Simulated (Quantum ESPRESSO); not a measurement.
## Band-structure run, with input and output: TaS2 (part 1 of 2)

TaS2 (6 atoms in the cell), computed with Kohn-Sham DFT of a periodic cell, vdW-DF, PseudoDojo 0.4.1 SR PBE standard, no spin polarisation (Quantum ESPRESSO 7.5).

The structure derives from a Materials Project entry.

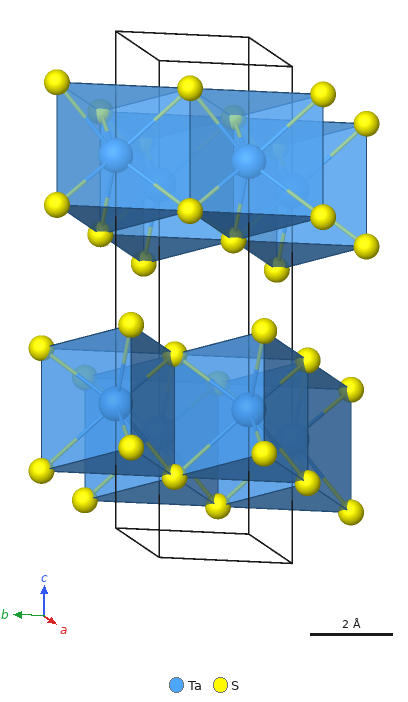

*The structure (polyhedral view of the cell of the calculation, seen at an oblique angle; polyhedra are completed across the faces of the cell).*

**Input**
```
&CONTROL
  calculation = 'scf'
  prefix = 'pwscf'
  outdir = './tmp'
  pseudo_dir = './pseudo'
  tprnfor = .true.
  tstress = .true.
  disk_io = 'low'
/
&SYSTEM
  ibrav = 0
  nat = 6
  ntyp = 2
  ecutwfc = 58
  nbnd = 34
  input_dft = 'vdw-df'
  occupations = 'smearing'
  smearing = 'fd'
  degauss = 0.00367493
/
&ELECTRONS
  conv_thr = 1.2d-09
  electron_maxstep = 120
  mixing_beta = 0.5
/
ATOMIC_SPECIES
Ta   180.9479 Ta.upf
S     32.0600 S.upf
CELL_PARAMETERS angstrom
   3.3385202152    0.0000000000    0.0000000000
  -1.6692601076    2.8912433174    0.0000000000
   0.0000000000    0.0000000000   12.5510734900
ATOMIC_POSITIONS crystal
Ta     0.0000000000    0.0000000000    0.7500000000
Ta     0.0000000000    0.0000000000    0.2500000000
S      0.3333333333    0.6666666667    0.3734672200
S      0.6666666667    0.3333333333    0.8734672200
S      0.6666666667    0.3333333333    0.6265327800
S      0.3333333333    0.6666666667    0.1265327800
K_POINTS automatic
9 9 3 0 0 0
```

**File bands.in**
```
&CONTROL
  calculation = 'bands'
  prefix = 'pwscf'
  outdir = './tmp'
  pseudo_dir = './pseudo'
  disk_io = 'low'
  verbosity = 'high'
/
&SYSTEM
  ibrav = 0
  nat = 6
  ntyp = 2
  ecutwfc = 58
  nbnd = 34
  input_dft = 'vdw-df'
  occupations = 'smearing'
  smearing = 'fd'
  degauss = 0.00367493
/
&ELECTRONS
  conv_thr = 1d-08
  electron_maxstep = 120
  mixing_beta = 0.5
  diago_full_acc = .true.
/
ATOMIC_SPECIES
Ta   180.9479 Ta.upf
S     32.0600 S.upf
CELL_PARAMETERS angstrom
   3.3385202152    0.0000000000    0.0000000000
  -1.6692601076    2.8912433174    0.0000000000
   0.0000000000    0.0000000000   12.5510734900
ATOMIC_POSITIONS crystal
Ta     0.0000000000    0.0000000000    0.7500000000
Ta     0.0000000000    0.0000000000    0.2500000000
S      0.3333333333    0.6666666667    0.3734672200
S      0.6666666667    0.3333333333    0.8734672200
S      0.6666666667    0.3333333333    0.6265327800
S      0.3333333333    0.6666666667    0.1265327800
K_POINTS crystal
60
 0.0000000000  0.0000000000  0.0000000000 1
 0.0555555556  0.0000000000  0.0000000000 1
 0.1111111111  0.0000000000  0.0000000000 1
 0.1666666667  0.0000000000  0.0000000000 1
 0.2222222222  0.0000000000  0.0000000000 1
 0.2777777778  0.0000000000  0.0000000000 1
 0.3333333333  0.0000000000  0.0000000000 1
 0.3888888889  0.0000000000  0.0000000000 1
 0.4444444444  0.0000000000  0.0000000000 1
 0.5000000000  0.0000000000  0.0000000000 1
 0.4666666667  0.0666666667  0.0000000000 1
 0.4333333333  0.1333333333  0.0000000000 1
 0.4000000000  0.2000000000  0.0000000000 1
 0.3666666667  0.2666666667  0.0000000000 1
 0.3333333333  0.3333333333  0.0000000000 1
 0.3030303030  0.3030303030  0.0000000000 1
 0.2727272727  0.2727272727  0.0000000000 1
 0.2424242424  0.2424242424  0.0000000000 1
 0.2121212121  0.2121212121  0.0000000000 1
 0.1818181818  0.1818181818  0.0000000000 1
 0.1515151515  0.1515151515  0.0000000000 1
 0.1212121212  0.1212121212  0.0000000000 1
 0.0909090909  0.0909090909  0.0000000000 1
 0.0606060606  0.0606060606  0.0000000000 1
 0.0303030303  0.0303030303  0.0000000000 1
 0.0000000000  0.0000000000  0.0000000000 1
 0.0000000000  0.0000000000  0.5000000000 1
 0.0500000000  0.0000000000  0.5000000000 1
 0.1000000000  0.0000000000  0.5000000000 1
 0.1500000000  0.0000000000  0.5000000000 1
 0.2000000000  0.0000000000  0.5000000000 1
 0.2500000000  0.0000000000  0.5000000000 1
 0.3000000000  0.0000000000  0.5000000000 1
 0.3500000000  0.0000000000  0.5000000000 1
 0.4000000000  0.0000000000  0.5000000000 1
 0.4500000000  0.0000000000  0.5000000000 1
 0.5000000000  0.0000000000  0.5000000000 1
 0.4666666667  0.0666666667  0.5000000000 1
 0.4333333333  0.1333333333  0.5000000000 1
 0.4000000000  0.2000000000  0.5000000000 1
 0.3666666667  0.2666666667  0.5000000000 1
 0.3333333333  0.3333333333  0.5000000000 1
 0.3076923077  0.3076923077  0.5000000000 1
 0.2820512821  0.2820512821  0.5000000000 1
 0.2564102564  0.2564102564  0.5000000000 1
 0.2307692308  0.2307692308  0.5000000000 1
 0.2051282051  0.2051282051  0.5000000000 1
 0.1794871795  0.1794871795  0.5000000000 1
 0.1538461538  0.1538461538  0.5000000000 1
 0.1282051282  0.1282051282  0.5000000000 1
 0.1025641026  0.1025641026  0.5000000000 1
 0.0769230769  0.0769230769  0.5000000000 1
 0.0512820513  0.0512820513  0.5000000000 1
 0.0256410256  0.0256410256  0.5000000000 1
 0.0000000000  0.0000000000  0.5000000000 1
 0.5000000000  0.0000000000  0.5000000000 1
 0.5000000000  0.0000000000  0.2500000000 1
 0.5000000000  0.0000000000  0.0000000000 1
 0.3333333333  0.3333333333  0.0000000000 1
 0.3333333333  0.3333333333  0.5000000000 1
```

Launch command:
```bash
OMP_NUM_THREADS=1 pw.x -in pw.in > pw.out
OMP_NUM_THREADS=1 pw.x -in bands.in > bands.out
```

**Log**
```
This program is part of the open-source Quantum ESPRESSO suite
     for quantum simulation of materials; please cite
         "P. Giannozzi et al., J. Phys.:Condens. Matter 21 395502 (2009);
         "P. Giannozzi et al., J. Phys.:Condens. Matter 29 465901 (2017);
         "P. Giannozzi et al., J. Chem. Phys. 152 154105 (2020);
          URL
     in publications or presentations arising from this work. More details at

     IMPORTANT: XC functional enforced from input :
     Exchange-correlation= VDW-DF
                           (   1   4   4   0   1   0   0)
     Any further DFT definition will be discarded
     Please, verify this is what you really want

     Message from routine setup:
     using ibrav=0 with symmetry is DISCOURAGED, use correct ibrav instead

     G-vector sticks info
     --------------------
     sticks:   dense  smooth     PW     G-vecs:    dense   smooth      PW
     Sum         649     649    187                48955    48955    7857

     Using Slab Decomposition

     bravais-lattice index     =            0
     lattice parameter (alat)  =       6.3089  a.u.
     unit-cell volume          =     817.5534 (a.u.)^3
     number of atoms/cell      =            6
     number of atomic types    =            2
     number of electrons       =        50.00
     number of Kohn-Sham states=           34
     kinetic-energy cutoff     =      58.0000  Ry
     charge density cutoff     =     232.0000  Ry
     scf convergence threshold =      1.2E-09
     mixing beta               =       0.5000
     number of iterations used =            8  plain     mixing
     Exchange-correlation= VDW-DF
                           (   1   4   4   0   1   0   0)

     celldm(1)=   6.308889  celldm(2)=   0.000000  celldm(3)=   0.000000
     celldm(4)=   0.000000  celldm(5)=   0.000000  celldm(6)=   0.000000

     crystal axes: (cart. coord. in units of alat)
               a(1) = (   1.000000   0.000000   0.000000 )
               a(2) = (  -0.500000   0.866025   0.000000 )
               a(3) = (   0.000000   0.000000   3.759472 )

     reciprocal axes: (cart. coord. in units 2 pi/alat)
               b(1) = (  1.000000  0.577350 -0.000000 )
               b(2) = (  0.000000  1.154701  0.000000 )
               b(3) = (  0.000000 -0.000000  0.265995 )

     PseudoPot. # 1 for Ta read from file:
     Ta.upf
     Pseudo is Norm-conserving + core correction, Zval = 13.0
     Generated using ONCVPSP code by D. R. Hamann
     Using radial grid of 1450 points,  8 beta functions with:
                l(1) =   0
                l(2) =   0
                l(3) =   1
                l(4) =   1
                l(5) =   2
                l(6) =   2
                l(7) =   3
                l(8) =   3

     PseudoPot. # 2 for S  read from file:
     S.upf
     Pseudo is Norm-conserving + core correction, Zval =  6.0
     Generated using ONCVPSP code by D. R. Hamann
     Using radial grid of 1146 points,  6 beta functions with:
                l(1) =   0
                l(2) =   0
                l(3) =   1
                l(4) =   1
                l(5) =   2
                l(6) =   2

     atomic species   valence    mass     pseudopotential
     Ta               13.00   180.94790     Ta( 1.00)
     S                 6.00    32.06000     S ( 1.00)

     24 Sym. Ops., with inversion, found (12 have fractional translation)

   Cartesian axes

     site n.     atom                  positions (alat units)
         1        Ta     tau(   1) = (   0.0000000   0.0000000   2.8196040  )
         2        Ta     tau(   2) = (   0.0000000   0.0000000   0.9398680  )
         3        S      tau(   3) = (  -0.0000000   0.5773503   1.4040396  )
         4        S      tau(   4) = (   0.5000000   0.2886751   3.2837756  )
         5        S      tau(   5) = (   0.5000000   0.2886751   2.3554325  )
         6        S      tau(   6) = (  -0.0000000   0.5773503   0.4756965  )

     number of k points=    24  Fermi-Dirac smearing, width (Ry)=  0.0037
                       cart. coord. in units 2pi/alat
        k(    1) = (   0.0000000   0.0000000   0.0000000), wk =   0.0082305
        k(    2) = (   0.0000000   0.0000000   0.0886649), wk =   0.0164609
        k(    3) = (   0.0000000   0.1283001   0.0000000), wk =   0.0493827
        k(    4) = (   0.0000000   0.1283001   0.0886649), wk =   0.0987654
        k(    5) = (   0.0000000   0.2566001   0.0000000), wk =   0.0493827
        k(    6) = (   0.0000000   0.2566001   0.0886649), wk =   0.0987654
        k(    7) = (   0.0000000   0.3849002   0.0000000), wk =   0.0493827
        k(    8) = (   0.0000000   0.3849002   0.0886649), wk =   0.0987654
        k(    9) = (   0.0000000   0.5132002   0.0000000), wk =   0.0493827
        k(   10) = (   0.0000000   0.5132002   0.0886649), wk =   0.0987654
        k(   11) = (   0.1111111   0.1924501   0.0000000), wk =   0.0493827
        k(   12) = (   0.1111111   0.1924501   0.0886649), wk =   0.0987654
        k(   13) = (   0.1111111   0.3207501   0.0000000), wk =   0.0987654
        k(   14) = (   0.1111111   0.3207501   0.0886649), wk =   0.1975309
        k(   15) = (   0.1111111   0.4490502   0.0000000), wk =   0.0987654
        k(   16) = (   0.1111111   0.4490502   0.0886649), wk =   0.1975309
        k(   17) = (   0.1111111   0.5773503   0.0000000), wk =   0.0493827
        k(   18) = (   0.1111111   0.5773503   0.0886649), wk =   0.0987654
        k(   19) = (   0.2222222   0.3849002   0.0000000), wk =   0.0493827
        k(   20) = (   0.2222222   0.3849002   0.0886649), wk =   0.0987654
        k(   21) = (   0.2222222   0.5132002   0.0000000), wk =   0.0987654
        k(   22) = (   0.2222222   0.5132002   0.0886649), wk =   0.1975309
        k(   23) = (   0.3333333   0.5773503   0.0000000), wk =   0.0164609
        k(   24) = (   0.3333333   0.5773503   0.0886649), wk =   0.0329218

     Dense  grid:    48955 G-vectors     FFT dimensions: (  32,  32, 120)

     Initial potential from superposition of free atoms

     starting charge      49.9980, renormalised to      50.0000

     %%%%%%%%%%%%%%%%%%%%%%%%%%%%%%%%%%%%%%%%%%%%%%%%%%%%%%%%%%%%%%%%%%%%%%%%
     %                                                                      %
     % You are using vdW-DF, which was implemented by the Thonhauser group. %
     % Please cite the following two papers that made this development      %
     % possible and the two reviews that describe the various versions:     %
     %                                                                      %
     %   T. Thonhauser et al., PRL 115, 136402 (2015).                      %
     %   T. Thonhauser et al., PRB 76, 125112 (2007).                       %
     %   K. Berland et al., Rep. Prog. Phys. 78, 066501 (2015).             %
     %   D.C. Langreth et al., J. Phys.: Condens. Matter 21, 084203 (2009). %
     %                                                                      %
     % If you are calculating stress with vdW-DF, please also cite:         %
     %                                                                      %
     %   R. Sabatini et al., J. Phys.: Condens. Matter 24, 424209 (2012).   %
     %                                                                      %
     %%%%%%%%%%%%%%%%%%%%%%%%%%%%%%%%%%%%%%%%%%%%%%%%%%%%%%%%%%%%%%%%%%%%%%%%

     %%%%%%%%%%%%%%%%%%%%%%%%%%%%%%%%%%%%%%%%%%%%%%%%%%%%%%%%%%%%%%%%%%%%%%%%
     %                                                                      %
     %  vdW-DF NEWS:                                                        %
     %                                                                      %
     %  * vdW-DF3 is now available. DOI: 10.1021/acs.jctc.0c00471           %
     %    use with input_dft = 'vdW-DF3-opt1' or 'vdW-DF3-opt2'             %
     %                                                                      %
     %  * Unscreened and range-separated hybrid vdW-DF-cx functionals       %
     %    DOI: 10.1063/1.4986522 and 10.1088/1361-648X/ac2ad2               %
     %    use with input_dft = 'vdW-DF-cx0'    and 'vdW-DF-ahcx'            %
     %  * Unscreened and range-separated hybrid vdW-DF2-b86r functionals    %
     %    DOI: 10.1063/1.4986522 and DOI: 10.1103/PhysRevX.12.041003        %
     %    use with input_dft = 'vdW-DF2-br0' and 'vdW-DF2-ahbr'             %
     %                                                                      %
     %%%%%%%%%%%%%%%%%%%%%%%%%%%%%%%%%%%%%%%%%%%%%%%%%%%%%%%%%%%%%%%%%%%%%%%%

     Starting wfcs are   36 randomized atomic wfcs

     Self-consistent Calculation

     iteration #  1     ecut=    58.00 Ry     beta= 0.50
     Davidson diagonalization with overlap
     ethr =  1.00E-02,  avg # of iterations =  3.2

     Threshold (ethr) on eigenvalues was too large:
     Diagonalizing with lowered threshold

     Davidson diagonalization with overlap
     ethr =  6.43E-04,  avg # of iterations =  2.0

     total energy              =    -350.57426874 Ry
     estimated scf accuracy    <       0.33091857 Ry

     iteration #  2     ecut=    58.00 Ry     beta= 0.50
     Davidson diagonalization with overlap
     ethr =  6.62E-04,  avg # of iterations =  2.0

     total energy              =    -350.59126111 Ry
     estimated scf accuracy    <       0.31779008 Ry

     iteration #  3     ecut=    58.00 Ry     beta= 0.50
     Davidson diagonalization with overlap
     ethr =  6.36E-04,  avg # of iterations =  2.0

     total energy              =    -350.66417530 Ry
     estimated scf accuracy    <       0.04631095 Ry

     iteration #  4     ecut=    58.00 Ry     beta= 0.50
     Davidson diagonalization with overlap
     ethr =  9.26E-05,  avg # of iterations =  1.3

     total energy              =    -350.66935528 Ry
     estimated scf accuracy    <       0.00248554 Ry

     iteration #  5     ecut=    58.00 Ry     beta= 0.50
     Davidson diagonalization with overlap
     ethr =  4.97E-06,  avg # of iterations =  3.2

     total energy              =    -350.66978576 Ry
     estimated scf accuracy    <       0.00084366 Ry

     iteration #  6     ecut=    58.00 Ry     beta= 0.50
     Davidson diagonalization with overlap
     ethr =  1.69E-06,  avg # of iterations =  2.3

     total energy              =    -350.66992050 Ry
     estimated scf accuracy    <       0.00000305 Ry

     iteration #  7     ecut=    58.00 Ry     beta= 0.50
     Davidson diagonalization with overlap
     ethr =  6.10E-09,  avg # of iterations =  4.4

     total energy              =    -350.66992464 Ry
     estimated scf accuracy    <       0.00000216 Ry
```

Cost: the vdW-DF band structure behind this (6 atoms in its input) needed 6.6 min on one thread of Arm Neoverse V1. The host was shared, so the time is rough.
